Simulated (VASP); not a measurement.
# A series of single points on NdAs

System: NdAs (P4/mmm, 2 atoms in the cell).
Method: Kohn-Sham DFT of a periodic cell, PBE, VASP PAW PBE potentials, recommended, spin-polarised (VASP 6.6.1).

The 7 runs differ only in the geometry, by an even scaling of the cell at fixed fractional positions. The structure derives from a Materials Project entry.

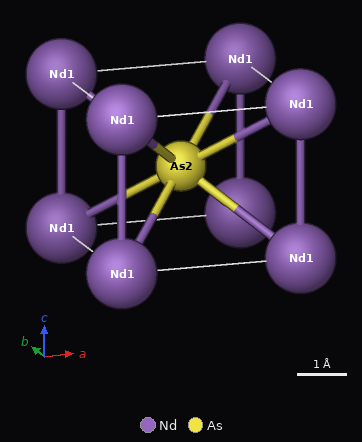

Figure 1. The structure of run 4 (ball-and-stick view of the cell of the calculation, seen slightly off an axis; atoms are numbered from 1 in the order of the input).

### INCAR of run 4
```
SYSTEM = NdAs
PREC     = Accurate       ! precision mode
ENCUT    = 520            ! plane-wave cutoff, eV
EDIFF    = 1E-7           ! SCF threshold, eV
ISMEAR   = -1             ! smearing method
SIGMA    = 0.05           ! smearing width, eV
LREAL    = .FALSE.        ! projectors in reciprocal space
LASPH    = .TRUE.         ! aspherical terms in the spheres
NELM     = 100            ! most SCF steps
ALGO     = Normal         ! electronic algorithm
ISIF     = 2              ! what is computed and relaxed
LWAVE    = .FALSE.        ! write WAVECAR
LCHARG   = .FALSE.        ! write CHGCAR
ISPIN    = 2              ! spin polarisation
MAGMOM   = 3 0            ! initial moments
LORBIT   = 11             ! projections on sites
LMAXMIX  = 6              ! l up to which the mixer works
GGA      = PE             ! functional
NBANDS   = 20             ! bands
```

### KPOINTS of run 4
```
Automatic mesh
0
G
  7 7 8
  0 0 0
```

### POSCAR of run 4
```
NdAs
1.0
    3.8838100000      0.0000000000      0.0000000000
    0.0000000000      3.8838100000      0.0000000000
    0.0000000000      0.0000000000      3.2766250000
Nd As
1 1
Direct
    0.0000000000      0.0000000000      0.0000000000
    0.5000000000      0.5000000000      0.5000000000
```

Command:
```bash
cat potpaw_PBE.64/Nd/POTCAR potpaw_PBE.64/As/POTCAR > POTCAR
mpirun -np 1 vasp_std > vasp.out
```

Lattice vectors (Å) and fractional positions of run 4:
```
   3.883810    0.000000    0.000000
   0.000000    3.883810    0.000000
   0.000000    0.000000    3.276625
Nd  0.000000  0.000000  0.000000
As  0.500000  0.500000  0.500000
```

Run 3 has the same physical settings and fractional positions; its lattice vectors (Å) are:
```
   3.857743    0.000000    0.000000
   0.000000    3.857743    0.000000
   0.000000    0.000000    3.254634
```

### Results, with one run withheld

```csv
run,volume per atom (Å³),"free energy per atom, from the lowest run given (meV)",pressure (GPa)
1,23.230,6.51,2.59
2,23.724,0.41,1.25
3,24.218,?,?
4,24.712,0.00,−1.18
5,25.207,4.94,−2.19
6,25.701,12.82,−3.09
7,26.195,23.35,−3.90
```

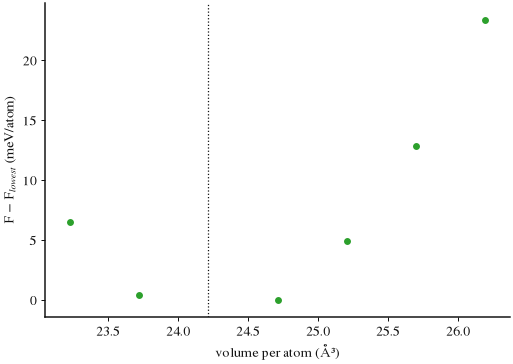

Figure 2. Free energy per atom of the runs given; the dotted line marks run 3.

Estimate the energy of run 3 from the others.

A cubic polynomial in V^(−2/3) (the Birch–Murnaghan form), fitted to the 6 runs given, misses them by at most 0.01 meV per atom. With x = V^(−2/3) − 0.11772 Å⁻², it reads F = 0.33444 − 2325 x + 6.8785e+05 x² + 7.6504e+05 x³ (meV per atom). At run 3 it gives −1.62 meV per atom, and the run itself gives −1.63. The slope of the fit gives a pressure −dF/dV of 0.04 GPa there, and the run prints 0.00 GPa. The fit has its minimum at 24.236 Å³ per atom, where V d²F/dV² gives 58 GPa. Cell shape and fractional positions are held, so this is the stiffness under even scaling; the relaxed bulk modulus wasn't computed.

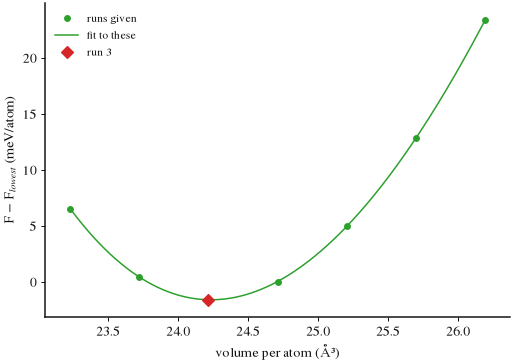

Figure 3. The fit and the withheld run.

### OSZICAR and lines of OUTCAR (run 3)
```
N       E                     dE             d eps       ncg     rms          rms(c)
DAV:   1     0.115604829911E+03    0.11560E+03   -0.75274E+03  5092   0.230E+03
DAV:   2     0.618202994466E+00   -0.11499E+03   -0.10224E+03  6252   0.272E+02
DAV:   3    -0.134954919026E+02   -0.14114E+02   -0.13617E+02  6408   0.128E+02
DAV:   4    -0.140040031494E+02   -0.50851E+00   -0.50069E+00  7496   0.150E+01
DAV:   5    -0.140186987200E+02   -0.14696E-01   -0.14660E-01  5440   0.217E+00    0.320E+01
DAV:   6    -0.438602546315E+02   -0.29842E+02   -0.12445E+02  5816   0.146E+02    0.748E+01
DAV:   7    -0.130967873252E+02    0.30763E+02   -0.79511E+01  5824   0.101E+02    0.263E+01
DAV:   8    -0.137379527112E+02   -0.64117E+00   -0.10183E+01  6700   0.237E+01    0.117E+01
DAV:   9    -0.134433775714E+02    0.29458E+00   -0.13593E+00  6020   0.156E+01    0.653E+00
DAV:  10    -0.133955973701E+02    0.47780E-01   -0.50718E+00  6536   0.157E+01    0.680E+00
DAV:  11    -0.134101368024E+02   -0.14539E-01   -0.52595E-01  6416   0.663E+00    0.283E+00
DAV:  12    -0.134472020032E+02   -0.37065E-01   -0.11390E-01  6540   0.331E+00    0.175E+00
DAV:  13    -0.134572874508E+02   -0.10085E-01   -0.54604E-02  6264   0.228E+00    0.120E+00
DAV:  14    -0.134683163369E+02   -0.11029E-01   -0.51274E-02  6216   0.204E+00    0.705E-01
DAV:  15    -0.134731928137E+02   -0.48765E-02   -0.13698E-02  6060   0.139E+00    0.370E-01
DAV:  16    -0.134744914659E+02   -0.12987E-02   -0.57786E-03  6252   0.925E-01    0.264E-01
DAV:  17    -0.134754211728E+02   -0.92971E-03   -0.13853E-03  6436   0.390E-01    0.131E-01
DAV:  18    -0.134756490438E+02   -0.22787E-03   -0.35168E-04  6420   0.263E-01    0.542E-02
DAV:  19    -0.134756565786E+02   -0.75348E-05   -0.44582E-05  6684   0.916E-02    0.250E-02
DAV:  20    -0.134756627419E+02   -0.61633E-05   -0.90854E-06  6372   0.416E-02    0.127E-02
DAV:  21    -0.134756626665E+02    0.75371E-07   -0.62823E-07  6020   0.106E-02
   1 F= -.13475663E+02 E0= -.13460842E+02  d E =-.296412E-01  mag=     3.5420
[... from OUTCAR:]
  free energy    TOTEN  =       -13.47566267 eV
  energy without entropy =      -13.44602142  energy(sigma->0) =      -13.46084204
 E-fermi :   5.7809     XC(G=0): -10.5849     alpha+bet :-13.0102
  free  energy   TOTEN  =       -13.4756626665 eV
  energy  without entropy=      -13.4460214200  energy(sigma->0) =      -13.46084204
```

Wall times with 2 atoms in the input: PBE equation of state (6 runs), 63 s to 1.9 min each; PBE single point, 1.9 min. They ran on one MPI rank of Intel Xeon 6975P-C (Granite Rapids). Each time covers all that its run computed. The hosts were shared with other jobs, which can slow a run.
